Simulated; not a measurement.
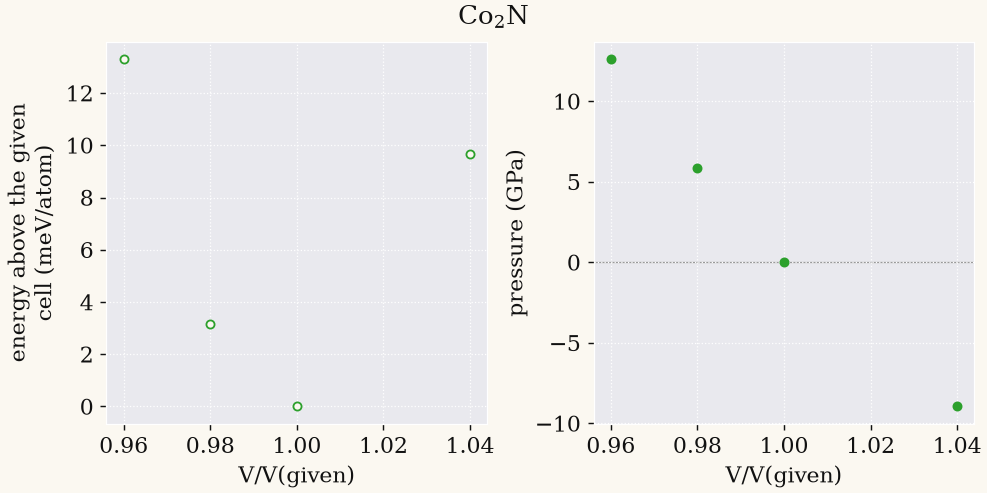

The figure shows the energy above the given cell and pressure against V/V(given) for Co₂N, space group Pnnm (No. 58).

Cell as given: a = 4.185 Å, b = 4.547 Å, c = 2.781 Å, α = 90.00°, β = 90.00°, γ = 90.00°; 6 atoms.

Computed with an electronic-structure code: plane-wave density functional theory, PAW datasets, Gaussian smearing 0.05 eV: equation of state, the given zero-pressure cell scaled in volume with shape and atoms relaxed (as far as symmetry leaves them free). Level: r2SCAN with rVV10, collinear spin.

- exact exchange fraction: 0
- fraction rule: fixed
- exchange screening: 0 1/Å
- wave cutoff: 500 eV
- k mesh: 6×6×8

V(given) is 8.82 Å³/atom.

The point at V/V(given) 1.02 is left out of the plot. What does the calculation give there?

```json
{"V/V(given)": "1.02", "energy above the given cell (meV/atom)": "2.15", "pressure (GPa)": "-4.49"}
```

Run times: 5 of the runs behind this (inputs of 6 atoms) took 30 to 60 s of wall time each (median 45 s), on 4 threads of Intel Xeon 6975P-C (Granite Rapids). The hosts were shared, so the times are rough. The program was a development build.
